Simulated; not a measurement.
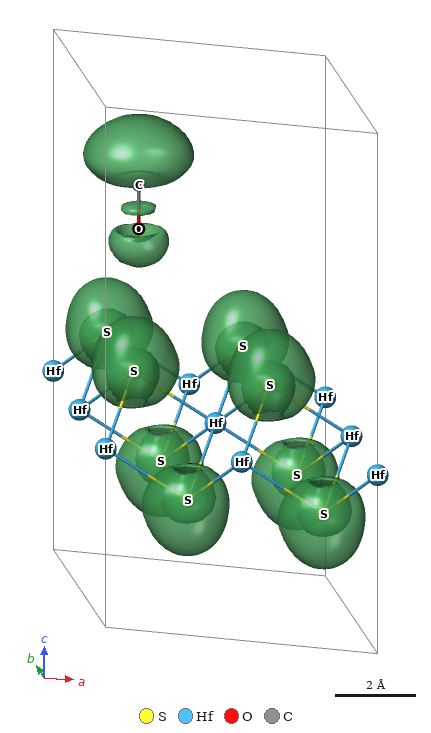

Figure. Hf$_{4}$CS$_{8}$O (slab). Isosurface of the ELF at 0.8 (green), seen slightly off an axis. Core shells and regions of very low density are left out. Sticks mark near contacts.

A point of a scan over the structure, not its minimum; not relaxed (largest force 1.6 eV/Å); PAW files of the earlier set (soft_1).

Theory: DFT PBE+D3(BJ), scalar-relativistic, plane waves, PAW.

In a PAW calculation such maps are meaningful between the atoms, not at the nuclei.

Identify the bonds, lone pairs and shells in this picture.

At this value the surface marks out one region between bonded C–O atoms (shared pairs), one lobe on C, pointing away from the bonds (lone pairs), one lobe on O, pointing away from the bonds (lone pairs, which may merge into one lobe) and eight regions wrapped around S (the valence shell of each), counted in one cell of 14 atoms. Counts are for one cell; the picture repeats the cell along the surface. Profiles from the grid: C–O (1.15 Å): the ELF peaks at about 0.85 between the atoms (inside overlapping PAW spheres, so only a guide); a short, multiple covalent bond. Hf–S (2.55 Å): the ELF peaks at about 0.85 in the valence shell of S, 0.8 Å from its nucleus, and is about 0.40 at the midpoint.

Does the calculation make it a metal, or give it a gap?

It is gapped, with a Kohn–Sham gap of 1.2 eV on the k-point mesh (the band edges may lie off the mesh, which would make the gap smaller).

Timing: the PBE+D3(BJ) single point behind this (14 atoms in its input) needed 5.1 min (wall time) on one thread of Arm Neoverse V1, with a peak memory of 1.8 GiB. Command: `dft run input.yaml --threads 1 --pin off --max-ram 3072MiB --backend cpu --events-out ev --progress --plain --runs-dir out`. The host was shared, so the time is rough. The program was a development build.
